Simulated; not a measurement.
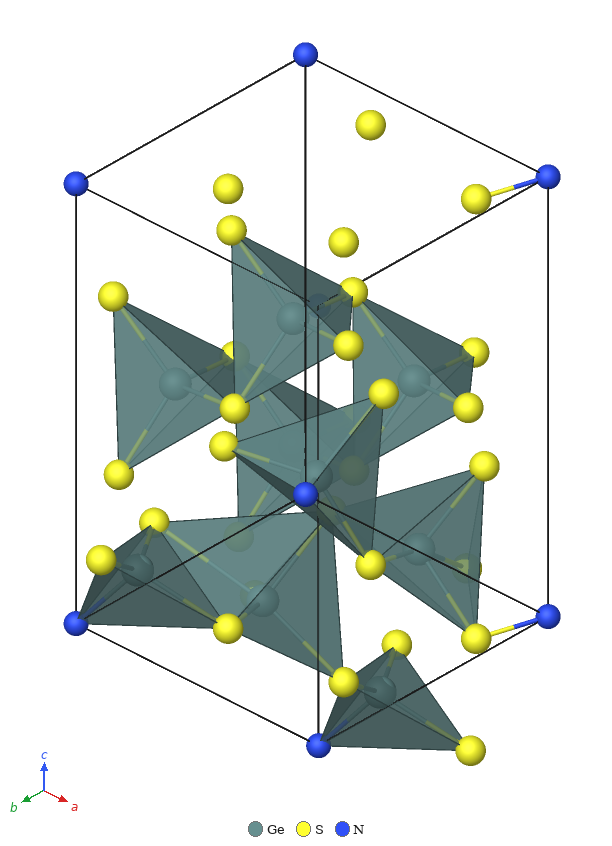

This polyhedral model is shown from a general direction. The edges of the simulation cell are marked. A few atoms beyond the faces are included.

What is this?

Its composition is Ge8S16N. All rotations and mirrors are lost; the group is P1. In the cell are 8 Ge, 16 S, 1 N, which makes 1 formula unit.

Origin of the cell: a structure listed in the Materials Project, repeated into a supercell with a point defect put in. The atoms were relaxed in a fixed cell with DFT PBE+D3(BJ), scalar-relativistic, plane waves, PAW.

The PBE+D3(BJ) relaxation behind this took 8 min (wall time) on 4 threads of Intel Xeon 6975P-C (Granite Rapids). Shared host; development build.
